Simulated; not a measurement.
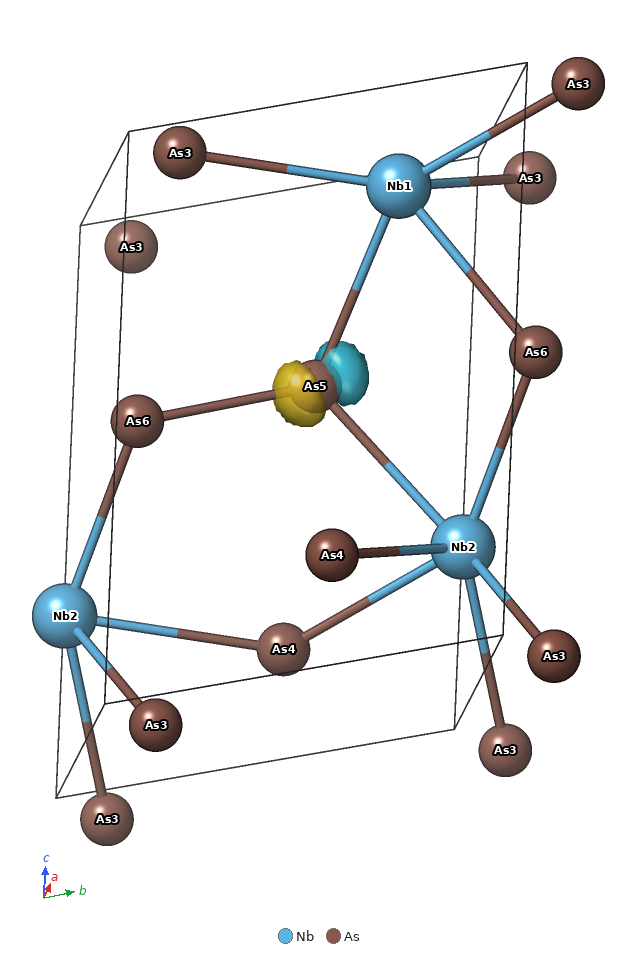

NbAs2: one atom of the 6-atom cell (and its periodic copies) was moved a little. Density after less density before, yellow at +3 and cyan at −3 e/Å³, seen at an oblique angle; cell a = 3.40 Å, b = 4.98 Å, c = 7.05 Å, α = 78.71°, β = 76.07°, γ = 70.07°. The lobes lie largely inside the PAW sphere, where the density is a smoothed one.

Space group C2/m; the calculation finds a residual pressure of about −2 GPa at this fixed cell.

Method: DFT PBEsol, scalar-relativistic, plane waves, PAW.

Question: Find the displaced atom and its direction.

Answer: As5 moved towards the yellow lobe, down and to the left in the picture. In the run the shift was 0.15 Å roughly along [1 −2 −1] in the axes of the cell drawn.

Question: How much does the computed force on the atom change?

Answer: The force on it changes by 2.00 eV/Å along the move, against it: a stiffness of about 13 eV/Å² for this sublattice shift.

Run times: 8.8 min (moved atom) and 4.2 min (base cell), on 2 threads of Arm Neoverse N1, on a shared host.
